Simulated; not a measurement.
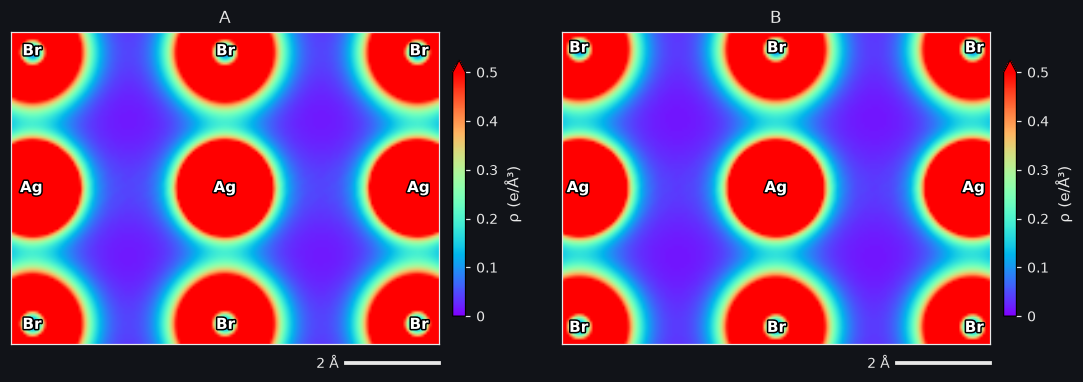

AgBr. The valence charge density (pseudo) of two cells that differ in size, on the (011̄) plane of each (indices in the axes of the calculation cell), at one length scale and on one colour scale: B has 27.3 Å³ an atom and A 25.6.

Theory: DFT PBEsol, scalar-relativistic, plane waves, PAW.

The density is the valence pseudo-density of a PAW calculation; it isn't the true density close to the nuclei.

The larger cell:

```cif
data_structure
_symmetry_space_group_name_H-M 'P 1'
_symmetry_Int_Tables_number 1
_cell_length_a 4.2581
_cell_length_b 4.2581
_cell_length_c 4.2581
_cell_angle_alpha 60.000
_cell_angle_beta 60.000
_cell_angle_gamma 60.000
_cell_volume 54.59
loop_
_atom_site_label
_atom_site_type_symbol
_atom_site_fract_x
_atom_site_fract_y
_atom_site_fract_z
_atom_site_occupancy
Ag1 Ag 0.50000 0.50000 0.50000 1
Br1 Br 0.00000 0.00000 0.00000 1
```

The smaller cell: a = 4.167 Å, b = 4.167 Å, c = 4.167 Å, α = 60.00°, β = 60.00°, γ = 60.00°.

### What does the compression do to the bonding and the properties?

From the larger cell to the smaller, the shortest Ag–Br contact goes from 3.01 to 2.95 Å, and the density at its midpoint from 0.18 to 0.2 e/Å³; the pressure goes from −6 to −4.4 GPa.

Cost: of two timed runs behind this (PBEsol single point; inputs of 2 atoms), the shorter took 6.1 s of wall time and the longer 7 s, on one thread (processor not recorded). Launch command: `dft run input.yaml --threads 1 --pin off --max-ram 1331MiB --backend cpu --events-out ev --progress --plain --runs-dir out`. The program was a development build.
